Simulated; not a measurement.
A series of calculations on LaNiO3

**1. Relaxation**

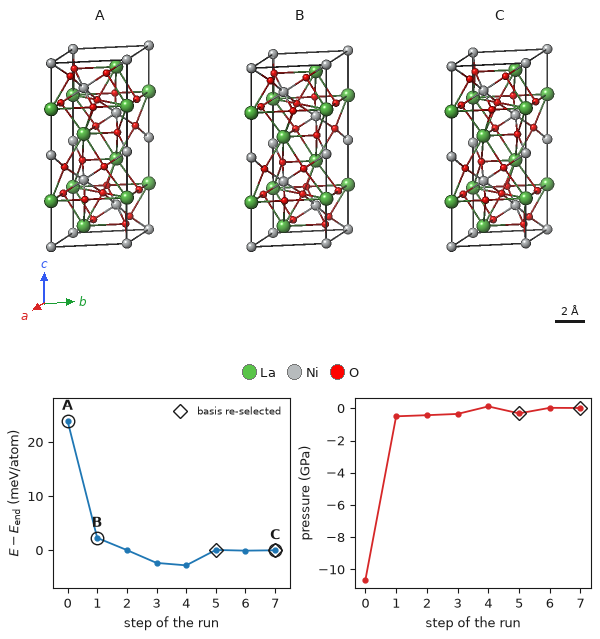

Frames of a relaxation of a crystal of LaNiO$_{3}$ (set up in R-3c) (coarse preliminary run), marked on the history of the run. Style: ball-and-stick. Shown: the conventional cell (3 times the calculation's cell), slightly off an axis. Lengths and directions refer to the drawn axes.

Theory: DFT LDA, scalar-relativistic, plane waves, PAW. Settings: plane-wave cutoff 420 eV; k-point mesh 6 × 6 × 6; occupations gaussian; smearing width 0.1 eV; collinear spin; cell and atoms relaxed; force threshold 0.05 eV/Å; at most 80 steps.

Question: What happens along the run?

Answer: The largest moves relative to the cell, 0.061 Å, are those of O atoms. La and Ni stay in place. The drawn cell changes as follows: a = b 5.455 → 5.344 Å (−2.0 %), c 13.091 → 12.844 Å (−1.9 %); the volume changes by −5.8 %. Some distances before and after: La–O 3.020 → 2.898 Å, La–Ni 3.333 → 3.266 Å, La–Ni 3.273 → 3.211 Å, La–O 2.707 → 2.648 Å. Bond angles that change, for instance: Ni–O–Ni 162.6° → 166.3°, La–O–La 167.6° → 170.2°. The space group stays R-3c (No. 167). After 5 accepted moves (7 points after the start) the energy has fallen by 23.9 meV per atom. The largest force component goes from 0.048 to 0.0014 eV/Å. The pressure goes from −10.64 to 0.02 GPa. The SCF was repeated twice at an unchanged geometry on a basis and grid sized afresh for the cell, which shifted the energy by 2.8 meV per atom at most. The program noted that the starting moments weren't kept. The run took 36 s on 8 threads of Arm Neoverse V2, on a shared host, peak memory 0.87 GiB. From step 0 to 1: volume −4.8 %, energy −21.6 meV per atom. From step 1 to 7: O atoms move most (0.08 Å), volume −1.1 %, energy −2.3 meV per atom.

**2. Relaxation**

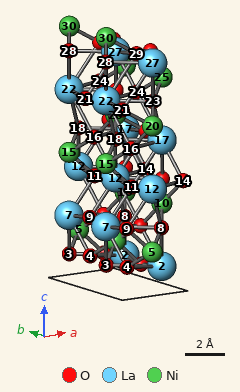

A slab of composition LaNiO₃ (cut from the R-3c phase), before the relaxation. A ball-and-stick model of the 1 × 2 repeat of the cell, outlined in the plane, without the vacuum (origin shifted), seen slightly off an axis.

Case: (1 0 1) slab, atoms relaxed. The slab is the (1 0 1) face of LaNiO3.

Theory: DFT LDA, scalar-relativistic, plane waves, PAW.

Input file:
```yaml
crystal:
  lattice:
    - [5.2771383253, 0.0, 0.0]
    - [2.5713817725, 4.6082735036, 0.0]
    - [0.0, 0.0, 27.1572366558]
  atoms:
    - { symbol: O, position: [0.9758765964, 0.5181204602, 0.2761694827] }
    - { symbol: La, position: [0.0042802585, 0.0042802585, 0.2829421476] }
    - { symbol: O, position: [0.4620363947, 0.5465241223, 0.2829421476] }
    - { symbol: O, position: [0.4904400568, 0.0326839206, 0.2897148124] }
    - { symbol: Ni, position: [0.672373678, 0.672373678, 0.3230229084] }
    - { symbol: O, position: [0.8543072993, 0.3120634355, 0.3563310045] }
    - { symbol: La, position: [0.3404670975, 0.3404670975, 0.3631036693] }
    - { symbol: O, position: [0.8827109613, 0.7982232337, 0.3631036693] }
    - { symbol: O, position: [0.3688707596, 0.8266268958, 0.3698763341] }
    - { symbol: Ni, position: [0.0085605171, 0.0085605171, 0.4031844302] }
    - { symbol: O, position: [0.6482502745, 0.1904941383, 0.4364925263] }
    - { symbol: La, position: [0.6766539366, 0.6766539366, 0.4432651911] }
    - { symbol: O, position: [0.1344100728, 0.2188978004, 0.4432651911] }
    - { symbol: O, position: [0.1628137348, 0.7050575986, 0.4500378559] }
    - { symbol: Ni, position: [0.3447473561, 0.3447473561, 0.483345952] }
    - { symbol: O, position: [0.5266809773, 0.9844371135, 0.516654048] }
    - { symbol: La, position: [0.0128407756, 0.0128407756, 0.5234267128] }
    - { symbol: O, position: [0.5550846394, 0.4705969118, 0.5234267128] }
    - { symbol: O, position: [0.0412444377, 0.4990005739, 0.5301993777] }
    - { symbol: Ni, position: [0.6809341951, 0.6809341951, 0.5635074737] }
    - { symbol: O, position: [0.3206239525, 0.8628678163, 0.5968155698] }
    - { symbol: La, position: [0.3490276146, 0.3490276146, 0.6035882346] }
    - { symbol: O, position: [0.8067837508, 0.8912714784, 0.6035882346] }
    - { symbol: O, position: [0.8351874129, 0.3774312767, 0.6103608994] }
    - { symbol: Ni, position: [0.0171210341, 0.0171210341, 0.6436689955] }
    - { symbol: O, position: [0.1990546553, 0.6568107915, 0.6769770916] }
    - { symbol: La, position: [0.6852144536, 0.6852144536, 0.6837497564] }
    - { symbol: O, position: [0.2274583174, 0.1429705898, 0.6837497564] }
    - { symbol: O, position: [0.7136181157, 0.1713742519, 0.6905224212] }
    - { symbol: Ni, position: [0.3533078731, 0.3533078731, 0.7238305173] }
basis:
  ecutwfc: 420
kpoints:
  mp_grid: { grid: [8, 8, 1] }
hamiltonian:
  xc: lda
scf:
  occupations: { method: gaussian, width: 0.1 }
output:
  forces: true
  eigenvalues: true
  write_density: true
  write_potential: true
  elf: true
  volumetric_format: npy
relax:
  adjacent_minimum: "off"
  f_tol: 0.02
  max_steps: 60
efield:
  axis: 3
  dipole_correction: true
  ramp_width: 0.04
```

Run as
```bash
dft run input.yaml --threads 8 --pin off --max-ram 20480MiB --backend cpu --events-out ev --progress --plain --runs-dir out
```

Question: Predict the outcome.

Answer: After 9 accepted moves (10 points after the start) the energy has fallen by 1.489 eV per cell of the calculation. The largest force component goes from 3.1 to 0.018 eV/Å. The line search rejected the trial step at point 7 of the run, counted from 0. The atom that moves furthest relative to the layer's centre is O29 (0.58 Å at 48° to the normal (+c side)). By element the largest moves are O 0.58 Å, Ni 0.57 Å, La 0.21 Å. The cell doesn't change. Near-neighbour distances that change, for instance: La22–O29 2.898 → 3.621 Å, O1–La7 2.898 → 2.538 Å, La27–O29 2.648 → 3.000 Å, O16–La22 2.898 → 2.594 Å. Among the angles between lasting bonds that change: Ni25–O29–Ni30 166.3° → 125.2°, O26–Ni30–O29 91.1° → 121.3°, O28–Ni30–O29 88.9° → 118.2°.

History of the run:

```csv
step,"E − E(0), meV/atom","largest force component, eV/Å",note
0,0.00,3.0679,
1,-23.35,2.2210,
2,-36.51,0.6214,
3,-39.75,0.7564,
4,-45.89,0.2965,
5,-48.36,0.1724,
6,-48.81,0.1893,
7,-48.65,0.3741,rejected
8,-49.52,0.0550,
9,-49.61,0.0338,
10,-49.62,0.0184,
```

The end point in the same view:

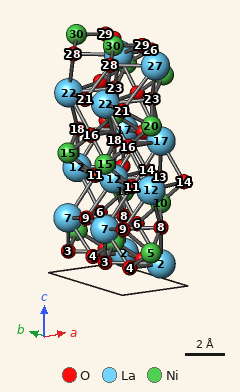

**3. A change**

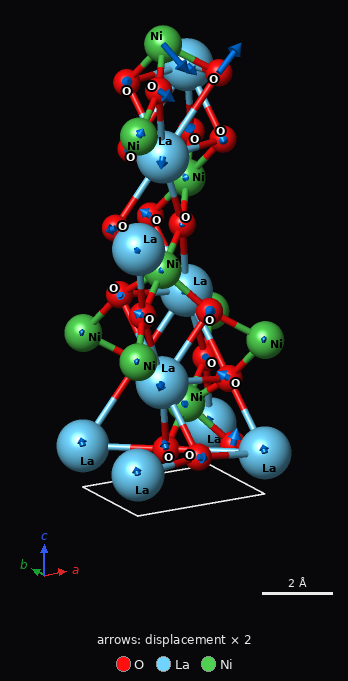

A (1 0 1) slab of LaNiO3 as cut from the relaxed bulk. The blue arrows show how the atoms are displaced, magnified 2 times. A ball-and-stick model of the cell of the calculation, outlined in the plane, without the vacuum, seen slightly off an axis.

All numbers below come from DFT LDA, scalar-relativistic, plane waves, PAW. (plane-wave cutoff 420 eV; occupations gaussian; smearing width 0.1 eV; no spin polarisation) The k-mesh is chosen for each cell (8×8×8, 8×8×1).

Q: What was done to the structure, and with what result?

A: The atoms of the slab are relaxed at the bulk's in-plane cell. The surface energy (mean of the two faces) falls from 2.39 to 1.89 J/m². The top spacing, between the Ni and LaO3 planes, goes from 1.09 to 0.62 Å (−42.9 %), the bottom one (LaO3 to Ni) from 1.09 to 0.93 Å (−14.9 %). The lattice vectors keep their values. The atom that moves furthest relative to the layer's centre is an O atom (0.58 Å at 48° to the normal (+c side)). By element the largest moves are O 0.58 Å, Ni 0.57 Å, La 0.21 Å. Among the bonded contacts that change: La–O 2.898 → 2.538 to 3.621 Å, La–O 2.648 → 2.363 to 3.000 Å, Ni–O 1.891 → 1.702 to 1.988 Å, La–O 2.446 → 2.329 to 2.605 Å.
